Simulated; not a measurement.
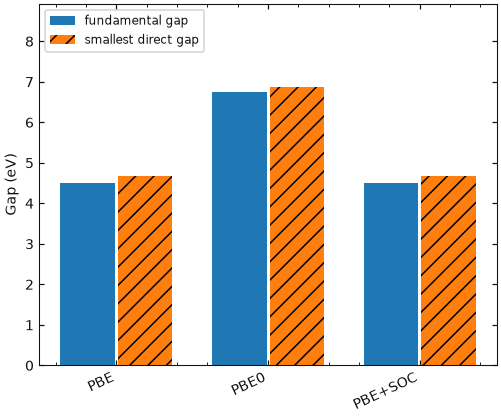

Gaps of CsLiMoO4, space group F-43m, 7 atoms in the cell, at several levels of theory on one cell (plane waves and PAW; edges over the mesh and the special points).

How does the gap depend on the level, and does its kind change?

In rising order: PBE+SOC 4.50 eV, PBE 4.50 eV and PBE0 6.76 eV. It is indirect at every level.

Cost: 3 timed runs behind this (inputs of 7 atoms) took 5.8 to 81 s of wall time each, on 4 threads of Arm Neoverse V1. The hosts were shared, so the times are rough. The program was a development build.
